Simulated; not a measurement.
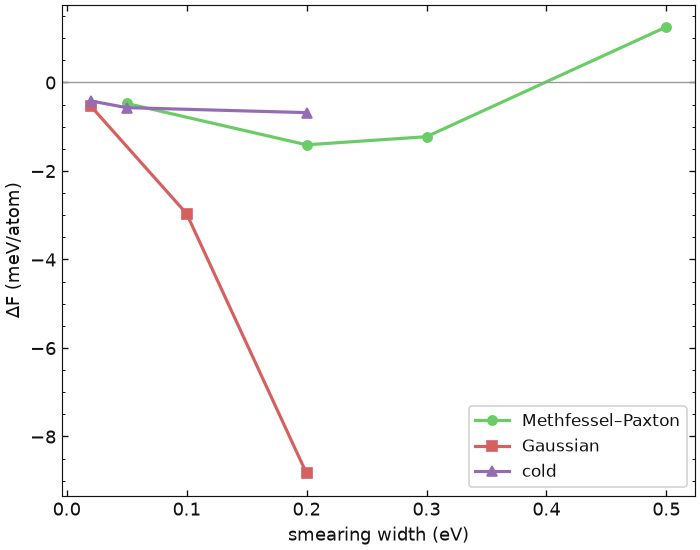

Free energy against smearing width for several smearing schemes.
The run: BaHg (Pm-3m, 2 atoms in the cell), by DFT PBE, scalar-relativistic, plane waves, PAW; cutoff 420 eV, 10×10×10 k-mesh.
ΔF is counted from the tetrahedron result.

Which schemes tolerate a large width?

Methfessel–Paxton smearing: 1.3 meV/atom at 0.5 eV. Gaussian smearing: −8.8 meV/atom at 0.2 eV. Cold smearing: within 1 meV/atom of zero at 0.2 eV. Plain smearing lowers the free energy by a term of second order in the width; Methfessel–Paxton and cold smearing are built to cancel that term.

Time and hardware: 11 timed runs behind this (PBE single point; inputs of 2 atoms) took 5 to 6.1 s of wall time each (median 5.1 s), on 2 threads (processor not recorded). The program was a development build.
